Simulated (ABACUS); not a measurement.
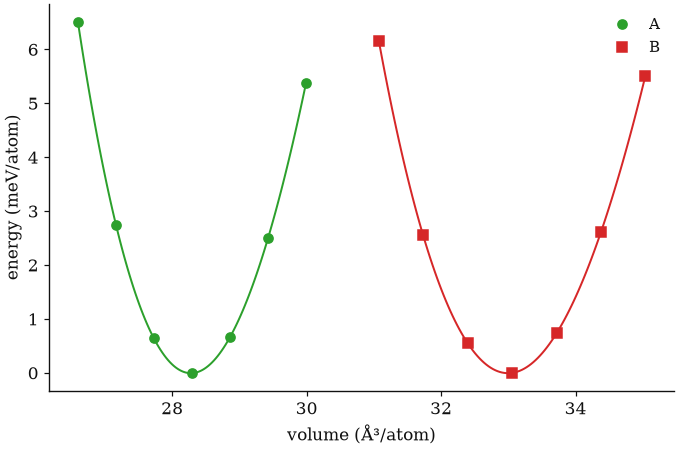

The figure compares two calculations of the energy against volume, each curve from its own zero. The first is for KBr, space group Pm-3m (No. 221).

The cell holds 2 atoms.

Method: DFT in plane waves or numerical atomic orbitals with pseudopotentials, no spin polarisation; energies at scaled volumes of the given cell, shape and fractions fixed, counted from the fit's minimum, third-order Birch-Murnaghan fit (ABACUS 3.10.1). Level: PBE.

k mesh 7×7×7; occupations Fermi–Dirac; smearing width 0.05 eV; potentials PseudoDojo NC SR 0.4.1 PBE standard; wave cutoff 1361 eV; density cutoff 5442 eV; program settings basis TZDP.

In the second, Br is replaced by Cl on all its sites, which gives KCl in the same structure.

Which of A and B is the second calculation, and what did the change do?

Answer. A. The equilibrium volume falls from 33.00 to 28.28 Å³/atom (−14 %) and the bulk modulus rises from 15.7 to 18.6 GPa (+18 %).

For both, limits of the calculation: home made orbitals.

V0 and the bulk modulus come from third-order Birch–Murnaghan fits.

Timing: 16 timed runs behind this (PBE equation of state; inputs of 2 atoms) took 8.9 to 70 s of wall time each (median 9.8 s), on 4 MPI ranks of AMD EPYC 7B13 (Zen 3). Launch command: `OMP_NUM_THREADS=1 mpirun -np 4 abacus > log`. The hosts were shared with other jobs, which can slow a run.
